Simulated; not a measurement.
Start from this file.

```yaml
crystal:
  lattice:
    - [3.15583, 0.00000, 0.00000]
    - [-1.57792, 2.73303, 0.00000]
    - [0.00000, 0.00000, 5.11476]
  atoms:
    - { symbol: Al, position: [0.00000, 0.00000, 0.99940] }
    - { symbol: Ga, position: [0.66667, 0.33333, 0.49720] }
    - { symbol: N, position: [0.66667, 0.33333, 0.11164] }
    - { symbol: N, position: [0.00000, 0.00000, 0.62817] }
```

Question: Before looking at a picture, describe the arrangement of atoms.

Answer: Its composition is AlGaN$_{2}$. The lattice is primitive hexagonal and the space group P3m1 (No. 156). In the cell are 1 Al, 1 Ga, 2 N, which makes 1 formula unit. Al is linked to four N in a tetrahedral arrangement at 1.90 to 1.91 Å. Each Ga is bonded to four N in a tetrahedral arrangement at 1.94 to 1.97 Å. N takes two kinds of site: 1c with three Al and one Ga in a tetrahedral arrangement (1.91 Å to Al, 1.97 Å to Ga); 1a with three Ga and one Al in a tetrahedral arrangement (1.94 Å to Ga, 1.90 Å to Al). The bonds build a three-dimensional framework.

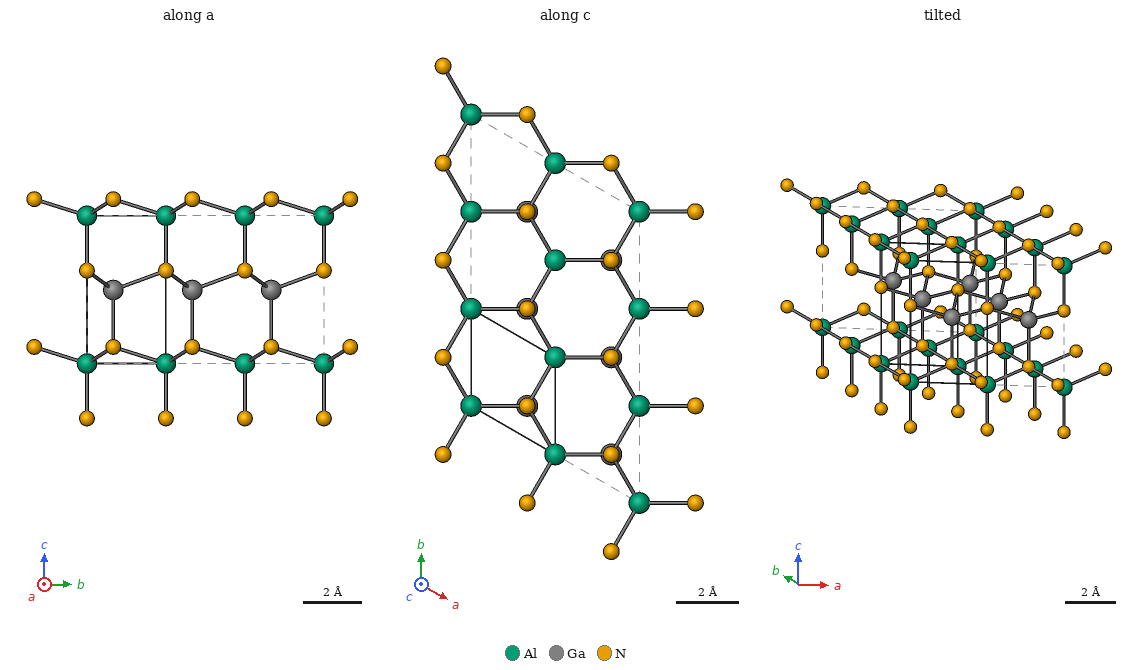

A ball-and-stick rendering, viewed along the a axis, along the c axis and slightly off an axis. The picture spans 2×3×1 cells, one conventional unit cell being drawn with solid lines. Some neighbours outside the box are added. Colours: aluminium teal, gallium grey, nitrogen orange.

The model was built from a structure listed in the Materials Project. It was relaxed with the program, DFT PBE, scalar-relativistic, plane waves, PAW under a constraint or pressure on the cell, so some stress remains.

A run of the calculation behind this (4 atoms in its input) took 45 s on one thread of Arm Neoverse V2, with a peak memory of 0.39 GiB. Command: `dft run input.yaml --threads 1 --pin off --max-ram 2560MiB --backend cpu --events-out ev --progress --plain --runs-dir out`. The host was shared, and the program was a development build.
